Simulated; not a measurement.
## ScAs: a changed input and its effect

System: ScAs (2 atoms in the cell).
Method of run 1: Kohn-Sham DFT of a periodic cell, PBE, built-in PAW, no spin polarisation.

The structure derives from an entry of the Crystallography Open Database. Text and figures count atoms from 1; the logs count them from 0 in places.

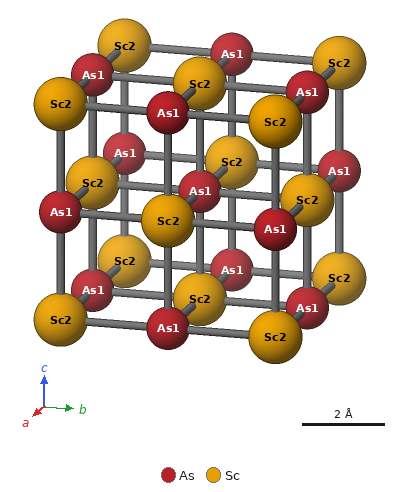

Figure 1. The structure as given in the input (ball-and-stick view of the cell 4 times as large as that of the calculation, set on its symmetry axes, seen slightly off an axis; atoms are numbered from 1 in the order of the input). An atom can appear more than once, as a periodic image. Near neighbours in the periodic cell (some may lie outside the picture): As has 6 Sc at 2.73 Å; Sc has 6 As at 2.73 Å.

Input, run 1:
```yaml
crystal:
  lattice:
    - [0.0, 2.732, 2.732]
    - [2.732, 0.0, 2.732]
    - [2.732, 2.732, 0.0]
  atoms:
    - { symbol: As, position: [0.5, 0.5, 0.5] }
    - { symbol: Sc, position: [0.0, 0.0, 0.0] }
hamiltonian:
  xc: pbe
  pseudopotentials: { kind: paw }
kpoints:
  mp_grid: { grid: [8, 8, 8] }
scf:
  occupations: { method: fermi_dirac, width: 0.05 }
output:
  forces: true
  stress: true
relax:
  f_tol: 0.01
  max_steps: 40
  cell: { stress_tol: 0.05 }
```

Command:
```bash
dft run input.yaml --threads 2 --pin off --max-ram 5632MiB --backend cpu --events-out ev --progress --plain --runs-dir out
```

Hardware: 2 threads of Intel Xeon (Granite Rapids), 16 GiB of memory available, shared host.

Output, shortened to warnings, some set-up lines, iterations and results (run 1):
```
Basis set: ecut = 420 eV, 821 PW (Γ), exchange–correlation on 54×54×54 points (8 copies of the dense FFT grid, shifted against one another)
Symmetry: 48 space group operations
k-points: 29 of 512
Initial density: superposition of atomic densities (neutral atoms: chi_scale 0, normalization atom), corrected by the library's trained network
[...]
SCF iter   1: F=—  HF=-6994.707918 eV  |F-HF|=—  |Δ(HF+E_count)|=         —  Δρ=7.96e-4  dr2=2.52e-4  ethr=1.77e-3  ⟨swp⟩=4.9  Hψ=2046  notcnv=0
SCF iter   2: F=—  HF=-6994.707490 eV  |F-HF|=—  |Δ(HF+E_count)|=   4.28e-4  Δρ=3.80e-4  dr2=2.88e-5  ethr=9.71e-7  ⟨swp⟩=2.0  Hψ=923  notcnv=0
SCF iter   3: F=—  HF=-6994.707516 eV  |F-HF|=—  |Δ(HF+E_count)|=   2.59e-5  Δρ=1.03e-4  dr2=2.22e-6  ethr=1.11e-7  ⟨swp⟩=2.0  Hψ=840  notcnv=0
SCF iter   4: F=-6994.707518 eV  HF=-6994.707517 eV  |F-HF|=1.29e-7  |Δ(HF+E_count)|=   1.55e-6  Δρ=2.32e-5  dr2=7.22e-8  ethr=8.55e-9  ⟨swp⟩=2.0  Hψ=840  notcnv=0
SCF iter   5: F=-6994.707518 eV  HF=-6994.707518 eV  |F-HF|=3.28e-10  |Δ(HF+E_count)|=   1.39e-7  Δρ=2.37e-6  dr2=1.19e-9  ethr=2.78e-10  ⟨swp⟩=2.0  Hψ=603  notcnv=0
[... 24 lines ...]
SCF iter   6: F=-6994.708889 eV  HF=-6994.708889 eV  |F-HF|=9.09e-13  |Δ(HF+E_count)|=  9.09e-13  Δρ=3.30e-9  dr2=3.65e-15  ethr=1.00e-12  ⟨swp⟩=1.0  Hψ=493  notcnv=0
SCF iter   7: F=-6994.708889 eV  HF=-6994.708889 eV  |F-HF|=1.82e-12  |Δ(HF+E_count)|=  9.09e-13  Δρ=4.87e-10  dr2=5.61e-17  ethr=1.00e-12  ⟨swp⟩=1.0  Hψ=493  notcnv=0
SCF iter   8: F=-6994.708889 eV  HF=-6994.708889 eV  |F-HF|=9.09e-13  |Δ(HF+E_count)|=  1.82e-12  Δρ=6.06e-11  dr2=1.18e-18  ethr=1.00e-12  ⟨swp⟩=1.2  Hψ=1107  notcnv=0
SCF 4 converged in 8 iterations: F = -6994.708889 eV  dr2 = 1.18e-18
relax step   4: F+E_penalty+E_count = -6994.70888863 eV  Δ(F+E_penalty+E_count) = -6.648e-5 eV  max|allowed force component| = 6.048e-30 eV/Å  Δτ_max = 0.0000 Å  P = -0.011 …
basis re-selected at this cell: Δ(F+E_penalty+E_count) = -6.648e-5 eV, ΔP = +0.000 GPa vs the last step (what re-selecting the basis moved, of the pressure what is left beyond the Pulay correction that the steps carried, after the strain that the cell walked since its last selection, with what the …
SCF converged after 8 iterations
Free energy (F): -6994.708889 eV
Harris-Foulkes:  -6994.708889 eV  (|F-HF|=9.09e-13)
Internal energy: -6994.706387 eV  (E = F + TS)
E sigma→0 (E₀):  -6994.707638 eV
Entropy (-TS):   -0.002502 eV (-1.251 meV/atom)
Fermi energy:    10.899650 eV
--- Per-component energies (eV) ---
  E_band       = -365.180388
  E_kinetic    = 366.343321
  E_local      = -2435.093292  (includes V_loc(G=0)·N_el)
  E_nonlocal   = -589.274311
  E_hartree    = 1193.682530
  E_xc         = -185.445203
  E_vxc        = -210.991848  (∫ρ·V_xc dr)
  E_paw        = -2790.338047  (= ΣΔE_a)
  E_vpaw       = 116.470664  (= ΣTr[D̂ρ^β])
  E_aug_tail   = 0.000018  (compensation charges beyond the density's cutoff)
  E_ewald      = -2554.581403
  E_smearing   = -0.002502  (= −TS)
  E_closure    = 0.000000  (closes the sum)
  Σ components = -6994.708889   (vs F -6994.708889, Δ=0.00e0)
--- Forces (eV/Å), atoms counted from 1 ---
  atom   1  As     0.00000000     0.00000000    -0.00000000
  atom   2  Sc    -0.00000000     0.00000000    -0.00000000
  max |Σ_I F_I| component: 9.99e-30 eV/Å
--- Stress (GPa, compression-positive) ---
       -0.010623      -0.000000      -0.000000
       -0.000000      -0.010623      -0.000000
       -0.000000      -0.000000      -0.010623
  P = ⅓ Tr σ = -0.0106 GPa (-0.106 kbar)
--- Relaxed structure (3 steps of the walk, 3 accepted, 1 SCFs on fresh bases) ---
  F+E_penalty+E_count = -6994.70888863 eV   max|allowed force component| = 6.048e-30 eV/Å   (the final SCF, on the basis selected at the relaxed cell)
  cell:  # Å, volume = 41.2437 Å³
    - [9.872283313735204e-34, 2.7422631303781104, 2.7422631303781104]
    - [2.7422631303781104, 6.1144672776951626e-34, 2.7422631303781104]
    - [2.7422631303781104, 2.7422631303781104, 5.541237923994409e-34]
  atoms:
    - { symbol: As, position: [0.49999999999999994, 0.49999999999999994, 0.49999999999999994] }
    - { symbol: Sc, position: [-2.2947669122882933e-36, 1.927604206321101e-36, 3.7634177361558104e-36] }
```

For run 2 the input was changed thus:
```diff
-  xc: pbe
+  xc: hse06
-  mp_grid: { grid: [8, 8, 8] }
+  mp_grid: { grid: [4, 4, 4] }
```

Predict how the results change.

The total energies belong to different methods, so their difference says nothing on which is more stable or more accurate. The volume per atom goes from 20.62 to 20.42 Å³. The functional changes from PBE to HSE06. The irreducible k-points go from 29 to 8.

Output, shortened to warnings, some set-up lines, iterations and results (run 2):
```
Basis set: ecut = 420 eV, 821 PW (Γ), exchange–correlation on 54×54×54 points (8 copies of the dense FFT grid, shifted against one another)
Symmetry: 48 space group operations
k-points: 8 of 64
Initial density: superposition of atomic densities (neutral atoms: chi_scale 0, normalization atom), corrected by the library's trained network
[...]
SCF iter   1: F=—  HF=-6994.675536 eV  |F-HF|=—  |Δ(HF+E_count)|=         —  Δρ=1.24e-3  dr2=9.16e-4  ethr=1.77e-3  ⟨swp⟩=5.4  Hψ=508  notcnv=0
SCF iter   2: F=—  HF=-6994.675738 eV  |F-HF|=—  |Δ(HF+E_count)|=   2.02e-4  Δρ=5.13e-4  dr2=1.42e-4  ethr=3.52e-6  ⟨swp⟩=3.9  Hψ=357  notcnv=0
SCF iter   3: F=—  HF=-6994.675756 eV  |F-HF|=—  |Δ(HF+E_count)|=   1.81e-5  Δρ=1.20e-4  dr2=3.84e-6  ethr=1.42e-8  ⟨swp⟩=3.1  Hψ=554  notcnv=0
SCF iter   4: F=—  HF=-6994.675755 eV  |F-HF|=—  |Δ(HF+E_count)|=   3.25e-7  Δρ=5.02e-5  dr2=4.20e-7  ethr=1.42e-8  ⟨swp⟩=3.1  Hψ=309  notcnv=0
SCF iter   5: F=—  HF=-6994.675756 eV  |F-HF|=—  |Δ(HF+E_count)|=   4.57e-7  Δρ=1.20e-5  dr2=5.61e-8  ethr=1.61e-9  ⟨swp⟩=3.5  Hψ=273  notcnv=0
[... 59 lines ...]
SCF 11 converged in 2 iterations: F = -6996.309435 eV  dr2 = 7.73e-13
SCF iter   1: F=—  HF=-6996.309435 eV  |F-HF|=—  |Δ(HF+E_count)|=         —  Δρ=6.03e-8  dr2=5.05e-13  ethr=1.00e-12  ⟨swp⟩=12.6  Hψ=556  notcnv=0
SCF iter   2: F=-6996.309435 eV  HF=-6996.309435 eV  |F-HF|=3.64e-12  |Δ(HF+E_count)|=    0.00e0  Δρ=2.83e-8  dr2=1.22e-13  ethr=1.00e-12  ⟨swp⟩=2.0  Hψ=239  notcnv=0
SCF 12 converged in 2 iterations: F = -6996.309435 eV  dr2 = 1.22e-13
relax step   4: F+E_penalty+E_count = -6996.30943453 eV  Δ(F+E_penalty+E_count) = +9.095e-13 eV  max|allowed force component| = 1.893e-29 eV/Å  Δτ_max = 0.0000 Å  P = +0.000 …
basis re-selected at this cell: Δ(F+E_penalty+E_count) = +9.095e-13 eV, ΔP = +0.000 GPa vs the last step (what re-selecting the basis moved, of the pressure what is left beyond the Pulay correction that the steps carried, after the strain that the cell walked since its last selection, with what the …
hybrid SCF converged: 2 outer / 4 inner (+0 warm-up), last move |dexx| = 0.00e0 eV, tail = 2.90e-13 eV
Stability not checked: this state was not tested for a lower state beside it, because the functional holds exact exchange (a hybrid, or Hartree-Fock), whose exchange loop this test does not read (fock_operator; see scf.lower_state_search)
Free energy (F): -6996.309435 eV
Frozen-core exchange: fock
Harris-Foulkes:  -6996.309435 eV  (|F-HF|=3.64e-12)
Internal energy: -6996.309404 eV  (E = F + TS)
E sigma→0 (E₀):  -6996.309419 eV
Entropy (-TS):   -0.000030 eV (-0.015 meV/atom)
Fermi energy:    11.141834 eV
--- Per-component energies (eV) ---
  E_band       = -429.722589
  E_kinetic    = 365.454984
  E_local      = -2416.228008  (includes V_loc(G=0)·N_el)
  E_nonlocal   = -592.481651
  E_hartree    = 1186.490529
  E_xc         = -149.770526
  E_vxc        = -169.050691  (∫ρ·V_xc dr)
  E_exx        = -94.988094  (= α·E_x^exact, valence–valence)
  E_paw        = -2730.690739  (= ΣΔE_a)
  E_vpaw       = 199.577893  (= ΣTr[D̂ρ^β])
  E_aug_tail   = 0.000018  (compensation charges beyond the density's cutoff)
  E_ewald      = -2563.173084
  E_core_change = -0.922833  (= ΣΔE_core)
  E_smearing   = -0.000030  (= −TS)
  E_closure    = -0.000000  (closes the sum)
  Σ components = -6996.309435   (vs F -6996.309435, Δ=0.00e0)
--- Forces (eV/Å), atoms counted from 1 ---
  atom   1  As    -0.00000000     0.00000000     0.00000000
  atom   2  Sc     0.00000000    -0.00000000     0.00000000
  max |Σ_I F_I| component: 2.10e-29 eV/Å
--- Stress (GPa, compression-positive) ---
        0.000069      -0.000000      -0.000000
       -0.000000       0.000069      -0.000000
       -0.000000      -0.000000       0.000069
  P = ⅓ Tr σ = 0.0001 GPa (0.001 kbar)
  guard bands above this table: 2 of the run's 17 bands. The solve was not asked for them (output.publish_guard_bands: true or output.eigenvalues: true publishes all)
--- Relaxed structure (3 steps of the walk, 3 accepted, 1 SCFs on fresh bases) ---
[...]
```

The two runs side by side:

| quantity | run 1 | run 2 |
| --- | --- | --- |
| outcome | converged | converged |
| free energy per atom (eV) | −3497.3544 | −3498.1547 |
| energy per atom, smearing taken to zero (eV) | −3497.3538 | −3498.1547 |
| pressure (GPa) | −0.01 | 0.00 |
| volume per atom (Å³) | 20.62 | 20.42 |
| largest force (eV/Å) | 0.000 | 0.000 |
| SCF iterations | 26 | – |
| irreducible k-points | 29 | 8 |
| gap on the mesh (eV) | – | 0.00 |
| wall time (shared host) | 1.4 s | 18 s |

For run 2: The k-point mesh may be coarse for a cell of this size, so the results may not be converged.
